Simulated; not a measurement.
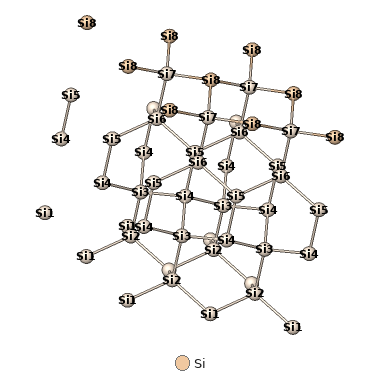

The system is CO on a Si(001) slab cut from the P6_3/mmc phase, its upper half relaxed before the scan (8 atoms of substrate and one adsorbate in a 1 × 1 cell); the picture shows it without the atoms that are moved over the map. 
- CO (O end down) is moved over the surface cell at a fixed height above a rigid substrate; the origin of the map has the adsorbate above Si8; the height is held at 3.10 Å.
- Places are given modulo a cell vector. The map is drawn in real space over the plane of the surface.
- Grid: 6 × 6 points; 10 points were computed and 26 follow by symmetry.
- All energies are given in meV relative to the lowest grid point.
- With one adsorbate in each 1 × 1 cell, its nearest image is 3.8 Å away, so neighbouring adsorbates interact. At a fixed height the lowest place need not be the adsorption site.
- The calculation used DFT PBE+D3(BJ), scalar-relativistic, plane waves, PAW. Settings: cutoff 420 eV, k-mesh 9×9×1, gaussian smearing 0.05 eV, no spin polarisation.

Range: position of O9 along the first surface vector from 0.000 to 0.833; position of O9 along the second surface vector from 0.000 to 0.833.

Question: What will the energy surface look like?

Answer: The lowest grid point is at a threefold hollow, (2/6, 4/6) of the cell vectors. A higher local minimum lies near a threefold hollow over a second-layer Si atom, (4/6, 2/6) of the cell vectors (4.9 meV above the lowest at that grid point). The highest grid point, the top site over a surface Si atom, (0/6, 0/6) of the cell vectors, lies 83 meV above the lowest. On the interpolated surface the easiest way out of the lowest well to the well at a threefold hollow over a second-layer Si atom, (4/6, 2/6) of the cell vectors passes a barrier of about 8.6 meV.

```tsv
second ↓, first →	0/6	1/6	2/6	3/6	4/6	5/6
5/6	61	31	7	7	31	61
4/6	24	7	0	7	24	34
3/6	8	7	7	8	11	11
2/6	24	31	24	11	5	11
1/6	61	61	34	11	11	34
0/6	83	61	24	8	24	61
```

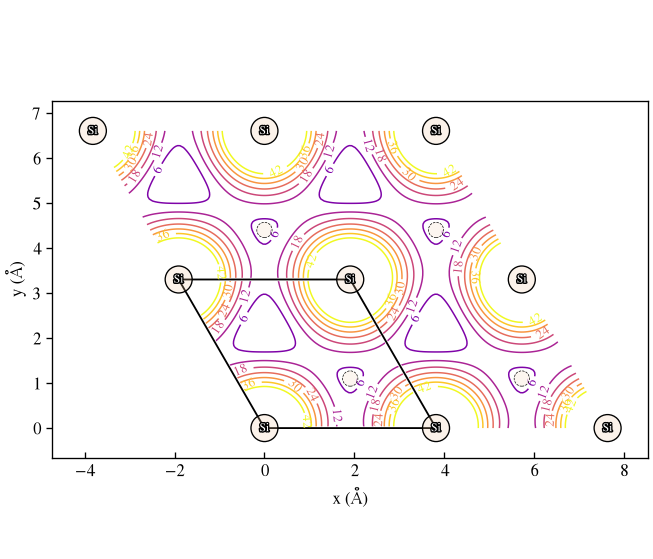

The picture shows contour lines labelled in meV (none above 42), labelled circles for the atoms of the top layer and small ones for the second layer, the outline of one cell of the 2 × 2 shown. Between grid points the surface is interpolated.

Each point was launched as `dft run input.yaml --threads 1 --pin off --max-ram 3072MiB --backend cpu --events-out ev --progress --plain --runs-dir out`. Time for the 10 points that were run: 12 min on 1 thread of Arm Neoverse N1 (shared host).

PAW datasets: the set soft_1.
